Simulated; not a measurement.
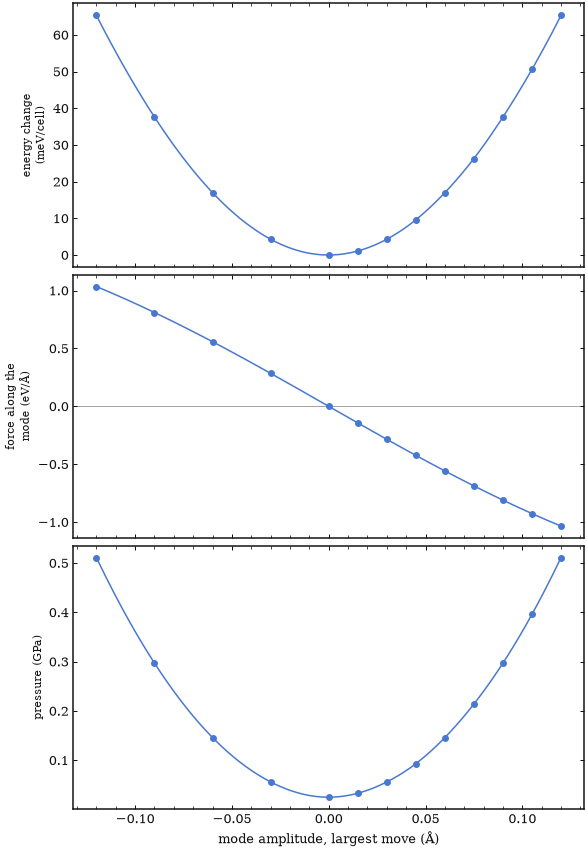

The picture above shows the energy change, force along the mode and pressure against mode amplitude for Ta₄C₃, space group Pm-3m (No. 221).

Starting cell:
```
CELL_PARAMETERS angstrom
4.42479 0.00000 0.00000
0.00000 4.42479 0.00000
0.00000 0.00000 4.42479
ATOMIC_POSITIONS crystal
Ta 0.00000 0.50000 0.50000
Ta 0.50000 0.00000 0.50000
Ta 0.50000 0.50000 0.00000
Ta 0.00000 0.00000 0.00000
C 0.50000 0.00000 0.00000
C 0.00000 0.50000 0.00000
C 0.00000 0.00000 0.50000
```

Displacement pattern for amplitude 1 (x, y, z for each atom, in the order of the cell):
```json
{"atom": "Ta1", "x": "-1.00", "y": "0.00", "z": "0.00"}
{"atom": "Ta2", "x": "0.28", "y": "0.00", "z": "0.00"}
{"atom": "Ta3", "x": "0.28", "y": "0.00", "z": "0.00"}
{"atom": "Ta4", "x": "0.40", "y": "0.00", "z": "0.00"}
{"atom": "C5", "x": "0.13", "y": "0.00", "z": "0.00"}
{"atom": "C6", "x": "0.26", "y": "0.00", "z": "0.00"}
{"atom": "C7", "x": "0.26", "y": "0.00", "z": "0.00"}
```

How it was computed, with an electronic-structure code: a normal mode of the cell frozen into a crystal at growing amplitude, by plane-wave density functional theory with PAW datasets, free energies less that of the undisturbed cell, pressure positive in compression; scalar-relativistic. Level: r2SCAN, no spin polarisation.

- wave cutoff: 500 eV
- k mesh: 10×10×10
- occupations: Gaussian
- smearing width: 0.15 eV
- k shift: (0, 0, 0) (mesh steps)
- start: relaxed

The points at mode amplitude −0.09, −0.03, 0.06 and 0.12 follow from computed ones by symmetry.

### Does the undistorted structure sit at the bottom of the curve?

Yes: the energy rises on both sides of the starting structure, which is therefore a minimum along this path.

### Read off the course of the force along the mode.

It falls from 1.03 eV/Å at mode amplitude −0.120 Å to −1.03 eV/Å at 0.120 Å, and changes sign near 0.000 Å.

### What does the pressure do across the range?

It goes from 0.511 GPa at mode amplitude −0.120 Å to 0.511 GPa at 0.120 Å, not monotonically, with a low of 0.025 GPa at 0.000 Å.

### What does the calculation give for the harmonic force constant k (E = k x²/2 near the start)?

9.56 eV/Å².

Timing: 9 of the runs behind this (r2SCAN single point; inputs of 7 atoms) took 7.9 to 54 s of wall time each (median 48 s), on 2 threads of Intel Xeon Platinum 8259CL (Skylake/Cascade Lake) or virtual AMD Turin (Zen 5). Launch command: `dft run input.yaml --threads 2 --pin off --max-ram 5120MiB --backend cpu --events-out ev --progress --plain --runs-dir out`. The hosts were shared with other jobs. The program was a development build.
